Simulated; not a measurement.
**Geometry relaxation, with input and output: Ag₁₆H (part 1 of 3)**

System: Ag₁₆H (slab, 17 atoms in the cell).
Method: DFT PBE, scalar-relativistic, plane waves, PAW, no spin polarisation.

The structure derives from an entry of the Crystallography Open Database. The input holds or restrains some coordinates.

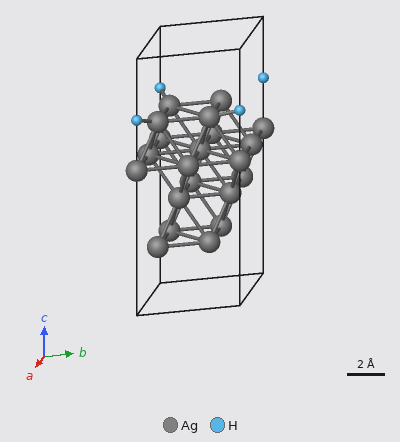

Fig. 1: The starting structure (ball-and-stick view of the cell of the calculation, with the vacuum cut short, seen slightly off an axis).

Results in brief

```json
{"quantity": "outcome", "value": "converged under the restraints of the input"}
{"quantity": "electrons treated", "value": "305"}
{"quantity": "free energy", "value": "−121461.7280 eV"}
{"quantity": "work function, top face", "value": "4.55 eV"}
{"quantity": "work function, bottom face", "value": "4.44 eV"}
{"quantity": "Fermi energy", "value": "3.196 eV"}
{"quantity": "gap on the k-point mesh", "value": "none (metallic)"}
{"quantity": "final volume", "value": "779.99 Å³"}
{"quantity": "work function (upper face)", "value": "4.55 eV"}
{"quantity": "largest force (length of the vector) at the end, held atoms and coordinates included", "value": "0.075 eV/Å"}
{"quantity": "hardware", "value": "4 threads of Intel Xeon @ 2.50GHz (Skylake/Cascade Lake), 32 GiB of memory available, shared host"}
{"quantity": "wall time", "value": "2.5 min (CPU time 9.9 min)"}
{"quantity": "peak memory", "value": "3 GiB"}
```

Input file
```yaml
crystal:
  lattice:
    - [5.864996194, 0.0, 0.0]
    - [-2.932498097, 5.0792356971, 0.0]
    - [0.0, 0.0, 26.1831240093]
  atoms:
    - { symbol: Ag, position: [0.3333333333, 0.1666666667, 0.3246365864] }
    - { symbol: Ag, position: [0.3333333333, 0.6666666667, 0.3246365864] }
    - { symbol: Ag, position: [0.8333333333, 0.1666666667, 0.3246365864] }
    - { symbol: Ag, position: [0.8333333333, 0.6666666667, 0.3246365864] }
    - { symbol: Ag, position: [0.6666666667, 0.3333333333, 0.4160838358] }
    - { symbol: Ag, position: [0.6666666667, 0.8333333333, 0.4160838358] }
    - { symbol: Ag, position: [0.1666666667, 0.3333333333, 0.4160838358] }
    - { symbol: Ag, position: [0.1666666667, 0.8333333333, 0.4160838358] }
    - { symbol: Ag, position: [0.0, 0.5, 0.5060957703] }
    - { symbol: Ag, position: [0.0, 0.0, 0.5060957703] }
    - { symbol: Ag, position: [0.5, 0.5, 0.5060957703] }
    - { symbol: Ag, position: [0.5, 0.0, 0.5060957703] }
    - { symbol: Ag, position: [0.3333333333, 0.6666666667, 0.5968913484] }
    - { symbol: Ag, position: [0.3333333333, 0.1666666667, 0.5968913484] }
    - { symbol: Ag, position: [0.8333333333, 0.6666666667, 0.5968913484] }
    - { symbol: Ag, position: [0.8333333333, 0.1666666667, 0.5968913484] }
    - { symbol: H, position: [0.0, 0.0, 0.6159876182] }
basis:
  ecutwfc: 420
kpoints:
  mp_grid: { grid: [6, 6, 1] }
hamiltonian:
  xc: pbe
scf:
  occupations: { method: gaussian, width: 0.1 }
output:
  forces: true
  eigenvalues: true
  write_density: true
  write_potential: true
  elf: true
  volumetric_format: npy
relax:
  adjacent_minimum: "off"
  f_tol: 0.03
  max_steps: 70
  constraints: [{ sites: [0, 1, 2, 3, 4, 5, 6, 7] }]
efield:
  axis: 3
  dipole_correction: true
```

Run as:
```bash
dft run input.yaml --threads 4 --pin off --max-ram 10240MiB --backend cpu --events-out ev --progress --plain --runs-dir out
```

What the program printed
```
Engine: dft, x86_64-unknown-linux-gnu
Pseudopotentials: kind: paw
Pseudopotential: Ag, paw, valence charge 19, recommended cutoff 420 eV (normal), Ag.paw
Pseudopotential: H, paw, valence charge 1, recommended cutoff 420 eV (normal), H.paw
Functional definition: PBE
  parameter kappa = 0.804
  parameter beta = 0.06672455060314922
  exchange = pbe_x(kappa = kappa, mu = beta*pi^2/3)
  correlation = pbe_c(beta = beta)
Crystal: 17 atoms, lattice volume = 779.987 Å³
Basis set: ecut = 420 eV, 15171 PW (Γ), exchange–correlation on 80×80×360 points (8 copies of the dense FFT grid, shifted against one another)
Bands: 183, of which v1, the nominal top of the filled ones, is band 153 counted from 1 (152 counted from 0)
Symmetry: 6 space group operations
Space group: P3m1 (ITA 156), of the structure as read, at distance tolerance 9.2e-5 Å
k-points: 7 of 36 (time reversal used)
Non-local potential: Ag, projectors of the file, l = 0: 3, l = 1: 2, l = 2: 2, l = 3: 1
Non-local potential: H, projectors of the file, l = 0: 2, l = 1: 1
PAW form: soft (Blöchl's): semilocal exchange-correlation on the pseudo side does not see the compensation charge
PAW one-centre angular grid: Ag, 590 points (default); XC on 64 Gauss nodes
PAW one-centre angular grid: H, 110 points (default); XC on 64 Gauss nodes
Initial density: superposition of atomic densities (neutral atoms: chi_scale 0, normalization atom), corrected by the library's trained network
Initial wavefunctions: pseudopotential atomic-orbital guess
Functional: x = pbe(κ = 0.804, μ = 0.2195149727645171), c = pbe(β = 0.06672455060314922)
SCF iter   1: F=—  HF=-121461.501964 eV  |F-HF|=—  |Δ(HF+E_count)|=         —  Δρ=1.46e-3  dr2=3.02e-1  ethr=1.77e-3  p=0.022 e·Å  D=5.13e-3 V/Å  ΔV_dip=-0.13 eV  dr2_dipole=1.39e-1  V_vac-E_F(+/−)=4.22/4.36 eV  ⟨swp⟩=6.3  Hψ=5006  notcnv=0  defer=71
efield: sawtooth ramp at fractional position 0.9203 (placed from the atoms, in the widest stretch of the axis that holds none; the zero of the levels goes with the place), width 0.1000; the density the first Hamiltonian is built on has a dipole p = 0.022 e·Å; the dipole correction subtracts the counter field D = 5.13e-3 V/Å, which shifts the + side's vacuum level by -0.13 eV against the − side's; the planar-averaged density in the ramp window peaks in size at 2.4e-6 e/Å³
preconditioner: auto → LDOS  [metal: Δε(μ)=0.065 eV  Ē_g=8.999 eV  σ=0.100 eV  W_gap=0.35  n_scr=162 (ndim 8)  ℏωp=17.7 eV  f_vac=0.598  D(μ)=7.41/eV (n_scr^D=28)  β→1.0]
SCF iter   2: F=—  HF=-121461.513017 eV  |F-HF|=—  |Δ(HF+E_count)|=   1.11e-2  Δρ=1.47e-3  dr2=3.28e-2  ethr=9.90e-5  p=0.007 e·Å  D=1.72e-3 V/Å  ΔV_dip=-0.05 eV  dr2_dipole=7.29e-3  V_vac-E_F(+/−)=4.37/4.42 eV  ⟨swp⟩=2.7  Hψ=2403  notcnv=0  defer=124
SCF iter   3: F=—  HF=-121461.510493 eV  |F-HF|=—  |Δ(HF+E_count)|=   2.52e-3  Δρ=9.21e-4  dr2=1.43e-2  ethr=1.07e-5  p=0.007 e·Å  D=1.57e-3 V/Å  ΔV_dip=-0.04 eV  dr2_dipole=4.46e-3  V_vac-E_F(+/−)=4.38/4.42 eV  ⟨swp⟩=2.0  Hψ=1830  notcnv=0  defer=124
SCF iter   4: F=—  HF=-121461.508945 eV  |F-HF|=—  |Δ(HF+E_count)|=   1.55e-3  Δρ=1.60e-4  dr2=5.87e-4  ethr=4.68e-6  p=0.003 e·Å  D=7.25e-4 V/Å  ΔV_dip=-0.02 eV  dr2_dipole=1.68e-4  V_vac-E_F(+/−)=4.40/4.42 eV  ⟨swp⟩=2.0  Hψ=1744  notcnv=0  defer=124
SCF iter   5: F=—  HF=-121461.508931 eV  |F-HF|=—  |Δ(HF+E_count)|=   1.41e-5  Δρ=8.80e-5  dr2=8.62e-5  ethr=1.92e-7  p=0.002 e·Å  D=4.89e-4 V/Å  ΔV_dip=-0.01 eV  dr2_dipole=4.26e-6  V_vac-E_F(+/−)=4.40/4.41 eV  ⟨swp⟩=2.1  Hψ=1749  notcnv=0  defer=124
SCF iter   6: F=-121461.508924 eV  HF=-121461.508926 eV  |F-HF|=2.04e-6  |Δ(HF+E_count)|=   4.10e-6  Δρ=3.22e-5  dr2=1.04e-5  ethr=7.38e-9  p=0.002 e·Å  D=4.26e-4 V/Å  ΔV_dip=-0.01 eV  dr2_dipole=5.83e-7  V_vac-E_F(+/−)=4.40/4.41 eV  ⟨swp⟩=23.6  Hψ=14197  notcnv=0
SCF 1 converged in 6 iterations: F = -121461.508924 eV  dr2 = 1.04e-5
  greatest PAW one-centre occupation: 1.000 electrons in one spin orbital (limit 2), on the Ag atom at site 15 (counted from 0), in its partial waves of l = 0
relax step   1: F+E_penalty+E_count = -121461.50892440 eV  Δ(F+E_penalty+E_count) = +0.000e0 eV  max|allowed force component| = 8.370e-1 eV/Å  Δτ_max = 0.0000 Å  (6 SCF iters, dr2 threshold 2.25e-5 eV, accepted)
Initial density: handed on by an earlier stage of this run
Initial wavefunctions: those handed on with the density
iter 1 solved again at ethr=1.50e-5 eV; its pass at ethr=3.10e-3 eV (dr2=4.57e-2 eV) is discarded
SCF iter   1: F=—  HF=-121461.674988 eV  |F-HF|=—  |Δ(HF+E_count)|=         —  Δρ=2.63e-3  dr2=6.89e-2  ethr=1.50e-5  p=0.002 e·Å  D=4.25e-4 V/Å  ΔV_dip=-0.01 eV  dr2_dipole=1.43e-2  V_vac-E_F(+/−)=4.44/4.46 eV  ⟨swp⟩=2.0  Hψ=4657  notcnv=0  defer=153
efield: sawtooth ramp at fractional position 0.9203 (handed on by an earlier solve), width 0.1000; the density the first Hamiltonian is built on has a dipole p = 0.002 e·Å; the dipole correction subtracts the counter field D = 4.25e-4 V/Å, which shifts the + side's vacuum level by -0.01 eV against the − side's; the planar-averaged density in the ramp window peaks in size at 8.2e-7 e/Å³
eigensolver tolerance schedule calibrated: the retry pair's looser diagonalisation under-reported the residual by θ = 0.34 (0.15/decade); ethr = c·dr2/N_el runs at the constant in force after the calibration composes with the one it found (an armed cap, an earlier calibration), c = 4.7e-2
preconditioner: auto → LDOS  [insulator: Δε(μ)=0.096 eV  Ē_g=8.959 eV  σ=0.100 eV  W_gap=0.50  n_scr=162 (ndim 8)  ℏωp=17.7 eV  f_vac=0.596  D(μ)=6.38/eV (n_scr^D=10)  ε∞_Penn≈4.9  β→1.0]
SCF iter   2: F=—  HF=-121461.668525 eV  |F-HF|=—  |Δ(HF+E_count)|=   6.46e-3  Δρ=1.25e-3  dr2=1.70e-2  ethr=1.07e-5  p=-0.003 e·Å  D=-7.86e-4 V/Å  ΔV_dip=0.02 eV  dr2_dipole=2.64e-3  V_vac-E_F(+/−)=4.46/4.44 eV  ⟨swp⟩=2.9  Hψ=2275  notcnv=0  defer=153
SCF iter   3: F=—  HF=-121461.666729 eV  |F-HF|=—  |Δ(HF+E_count)|=   1.80e-3  Δρ=8.50e-4  dr2=5.35e-3  ethr=2.65e-6  p=-0.008 e·Å  D=-1.89e-3 V/Å  ΔV_dip=0.05 eV  dr2_dipole=1.61e-4  V_vac-E_F(+/−)=4.48/4.43 eV  ⟨swp⟩=2.7  Hψ=2199  notcnv=0  defer=153
SCF iter   4: F=—  HF=-121461.665559 eV  |F-HF|=—  |Δ(HF+E_count)|=   1.17e-3  Δρ=2.46e-4  dr2=7.58e-4  ethr=8.33e-7  p=-0.007 e·Å  D=-1.64e-3 V/Å  ΔV_dip=0.04 eV  dr2_dipole=1.59e-4  V_vac-E_F(+/−)=4.47/4.43 eV  ⟨swp⟩=2.0  Hψ=2215  notcnv=0  defer=153
SCF iter   5: F=—  HF=-121461.665482 eV  |F-HF|=—  |Δ(HF+E_count)|=   7.72e-5  Δρ=1.39e-4  dr2=2.18e-4  ethr=1.18e-7  p=-0.008 e·Å  D=-1.83e-3 V/Å  ΔV_dip=0.05 eV  dr2_dipole=2.25e-5  V_vac-E_F(+/−)=4.48/4.43 eV  ⟨swp⟩=2.4  Hψ=2086  notcnv=0  defer=153
SCF iter   6: F=-121461.665448 eV  HF=-121461.665443 eV  |F-HF|=5.03e-6  |Δ(HF+E_count)|=   3.91e-5  Δρ=3.79e-5  dr2=1.24e-5  ethr=6.81e-9  p=-0.008 e·Å  D=-1.89e-3 V/Å  ΔV_dip=0.05 eV  dr2_dipole=1.29e-6  V_vac-E_F(+/−)=4.48/4.43 eV  ⟨swp⟩=19.9  Hψ=12931  notcnv=0
SCF 2 converged in 6 iterations: F = -121461.665448 eV  dr2 = 1.24e-5
relax step   2: F+E_penalty+E_count = -121461.66544773 eV  Δ(F+E_penalty+E_count) = -1.565e-1 eV  max|allowed force component| = 3.427e-1 eV/Å  Δτ_max = 0.1934 Å  (6 SCF iters, dr2 threshold 4.38e-5 eV, accepted)
SCF iter   1: F=—  HF=-121461.726377 eV  |F-HF|=—  |Δ(HF+E_count)|=         —  Δρ=2.08e-3  dr2=2.96e-2  ethr=1.60e-4  p=-0.008 e·Å  D=-1.89e-3 V/Å  ΔV_dip=0.05 eV  dr2_dipole=3.03e-3  V_vac-E_F(+/−)=4.50/4.45 eV  ⟨swp⟩=4.1  Hψ=2957  notcnv=0  defer=134
efield: sawtooth ramp at fractional position 0.9203 (handed on by an earlier solve), width 0.1000; the density the first Hamiltonian is built on has a dipole p = -0.008 e·Å; the dipole correction subtracts the counter field D = -1.89e-3 V/Å, which shifts the + side's vacuum level by +0.05 eV against the − side's; the planar-averaged density in the ramp window peaks in size at 1.0e-6 e/Å³
preconditioner: auto → LDOS  [insulator: Δε(μ)=0.170 eV  Ē_g=8.953 eV  σ=0.100 eV  W_gap=0.76  n_scr=162 (ndim 8)  ℏωp=17.7 eV  f_vac=0.596  D(μ)=4.67/eV (n_scr^D=8)  ε∞_Penn≈4.9  β→1.0]
SCF iter   2: F=—  HF=-121461.723352 eV  |F-HF|=—  |Δ(HF+E_count)|=   3.03e-3  Δρ=7.69e-4  dr2=1.20e-2  ethr=9.69e-6  p=-0.016 e·Å  D=-3.62e-3 V/Å  ΔV_dip=0.09 eV  dr2_dipole=6.30e-4  V_vac-E_F(+/−)=4.53/4.44 eV  ⟨swp⟩=3.0  Hψ=2456  notcnv=0  defer=151
SCF iter   3: F=—  HF=-121461.721503 eV  |F-HF|=—  |Δ(HF+E_count)|=   1.85e-3  Δρ=5.36e-4  dr2=3.72e-3  ethr=3.94e-6  p=-0.014 e·Å  D=-3.36e-3 V/Å  ΔV_dip=0.09 eV  dr2_dipole=1.73e-4  V_vac-E_F(+/−)=4.52/4.44 eV  ⟨swp⟩=2.9  Hψ=2103  notcnv=0  defer=151
SCF iter   4: F=—  HF=-121461.720942 eV  |F-HF|=—  |Δ(HF+E_count)|=   5.61e-4  Δρ=2.14e-4  dr2=4.89e-4  ethr=1.22e-6  p=-0.016 e·Å  D=-3.68e-3 V/Å  ΔV_dip=0.10 eV  dr2_dipole=5.38e-5  V_vac-E_F(+/−)=4.53/4.43 eV  ⟨swp⟩=2.0  Hψ=1740  notcnv=0  defer=151
SCF iter   5: F=—  HF=-121461.720899 eV  |F-HF|=—  |Δ(HF+E_count)|=   4.30e-5  Δρ=1.56e-4  dr2=2.29e-4  ethr=1.60e-7  p=-0.016 e·Å  D=-3.70e-3 V/Å  ΔV_dip=0.10 eV  dr2_dipole=1.08e-5  V_vac-E_F(+/−)=4.53/4.43 eV  ⟨swp⟩=2.3  Hψ=2120  notcnv=0  defer=151
SCF iter   6: F=—  HF=-121461.720849 eV  |F-HF|=—  |Δ(HF+E_count)|=   5.04e-5  Δρ=2.81e-5  dr2=7.49e-6  ethr=2.41e-9  p=-0.017 e·Å  D=-3.83e-3 V/Å  ΔV_dip=0.10 eV  dr2_dipole=5.14e-7  V_vac-E_F(+/−)=4.53/4.43 eV  ⟨swp⟩=19.6  Hψ=12503  notcnv=0
iter 7 did not close the SCF: its close was put off until two iterations running show no level that it waits for move by more than its bar (scf_convergence_deferred on its scf_iter line)
SCF iter   7: F=-121461.720850 eV  HF=-121461.720850 eV  |F-HF|=6.52e-7  |Δ(HF+E_count)|=   1.06e-6  Δρ=1.00e-5  dr2=5.80e-7  ethr=2.41e-9  p=-0.017 e·Å  D=-3.87e-3 V/Å  ΔV_dip=0.10 eV  dr2_dipole=7.94e-9  V_vac-E_F(+/−)=4.53/4.43 eV  ⟨swp⟩=14.6  Hψ=10325  notcnv=0
SCF iter   8: F=-121461.720851 eV  HF=-121461.720850 eV  |F-HF|=1.74e-7  |Δ(HF+E_count)|=   7.37e-7  Δρ=2.75e-6  dr2=3.86e-8  ethr=1.90e-10  p=-0.017 e·Å  D=-3.87e-3 V/Å  ΔV_dip=0.10 eV  dr2_dipole=1.08e-9  V_vac-E_F(+/−)=4.53/4.43 eV  ⟨swp⟩=11.3  Hψ=9347  notcnv=0
SCF 3 converged in 8 iterations: F = -121461.720851 eV  dr2 = 3.86e-8
  greatest PAW one-centre occupation: 1.000 electrons in one spin orbital (limit 2), on the Ag atom at site 11 (counted from 0), in its partial waves of l = 0
relax step   3: F+E_penalty+E_count = -121461.72085066 eV  Δ(F+E_penalty+E_count) = -5.540e-2 eV  max|allowed force component| = 1.250e-1 eV/Å  Δτ_max = 0.1945 Å  (8 SCF iters, dr2 threshold 7.34e-6 eV, accepted)
SCF iter   1: F=—  HF=-121461.728371 eV  |F-HF|=—  |Δ(HF+E_count)|=         —  Δρ=7.51e-4  dr2=3.23e-3  ethr=1.43e-5  p=-0.017 e·Å  D=-3.87e-3 V/Å  ΔV_dip=0.10 eV  dr2_dipole=1.48e-5  V_vac-E_F(+/−)=4.54/4.44 eV  ⟨swp⟩=3.3  Hψ=2853  notcnv=0  defer=158
efield: sawtooth ramp at fractional position 0.9203 (handed on by an earlier solve), width 0.1000; the density the first Hamiltonian is built on has a dipole p = -0.017 e·Å; the dipole correction subtracts the counter field D = -3.87e-3 V/Å, which shifts the + side's vacuum level by +0.10 eV against the − side's; the planar-averaged density in the ramp window peaks in size at 8.9e-7 e/Å³
preconditioner: auto → LDOS  [insulator: Δε(μ)=0.192 eV  Ē_g=8.956 eV  σ=0.100 eV  W_gap=0.81  n_scr=162 (ndim 8)  ℏωp=17.7 eV  f_vac=0.595  D(μ)=4.27/eV (n_scr^D=8)  ε∞_Penn≈4.9  β→1.0]
SCF iter   2: F=—  HF=-121461.728200 eV  |F-HF|=—  |Δ(HF+E_count)|=   1.71e-4  Δρ=3.15e-4  dr2=3.17e-3  ethr=1.06e-6  p=-0.016 e·Å  D=-3.74e-3 V/Å  ΔV_dip=0.10 eV  dr2_dipole=8.24e-4  V_vac-E_F(+/−)=4.54/4.44 eV  ⟨swp⟩=3.0  Hψ=2456  notcnv=0  defer=158
SCF iter   3: F=—  HF=-121461.727778 eV  |F-HF|=—  |Δ(HF+E_count)|=   4.22e-4  Δρ=1.44e-4  dr2=2.06e-4  ethr=1.04e-6  p=-0.018 e·Å  D=-4.11e-3 V/Å  ΔV_dip=0.11 eV  dr2_dipole=8.37e-6  V_vac-E_F(+/−)=4.55/4.44 eV  ⟨swp⟩=2.1  Hψ=1981  notcnv=0  defer=158
SCF iter   4: F=—  HF=-121461.728005 eV  |F-HF|=—  |Δ(HF+E_count)|=   2.27e-4  Δρ=9.64e-5  dr2=1.27e-4  ethr=6.77e-8  p=-0.018 e·Å  D=-4.17e-3 V/Å  ΔV_dip=0.11 eV  dr2_dipole=3.97e-6  V_vac-E_F(+/−)=4.55/4.44 eV  ⟨swp⟩=2.9  Hψ=2206  notcnv=0  defer=158
SCF iter   5: F=—  HF=-121461.727982 eV  |F-HF|=—  |Δ(HF+E_count)|=   2.26e-5  Δρ=3.82e-5  dr2=2.50e-5  ethr=4.15e-8  p=-0.018 e·Å  D=-4.15e-3 V/Å  ΔV_dip=0.11 eV  dr2_dipole=4.59e-6  V_vac-E_F(+/−)=4.55/4.44 eV  ⟨swp⟩=2.1  Hψ=1837  notcnv=0  defer=158
SCF iter   6: F=-121461.727978 eV  HF=-121461.727978 eV  |F-HF|=9.75e-7  |Δ(HF+E_count)|=   3.45e-6  Δρ=1.14e-5  dr2=1.84e-6  ethr=6.82e-10  p=-0.018 e·Å  D=-4.19e-3 V/Å  ΔV_dip=0.11 eV  dr2_dipole=3.15e-7  V_vac-E_F(+/−)=4.55/4.44 eV  ⟨swp⟩=18.0  Hψ=11720  notcnv=0
SCF 4 converged in 6 iterations: F = -121461.727978 eV  dr2 = 1.84e-6
relax step   4: F+E_penalty+E_count = -121461.72797752 eV  Δ(F+E_penalty+E_count) = -7.127e-3 eV  max|allowed force component| = 2.520e-2 eV/Å  Δτ_max = 0.0612 Å  (6 SCF iters, dr2 threshold 2.08e-6 eV, accepted)
iter 1 solved again at ethr=6.03e-10 eV; its pass at ethr=3.10e-3 eV (dr2=1.84e-6 eV) is discarded
```
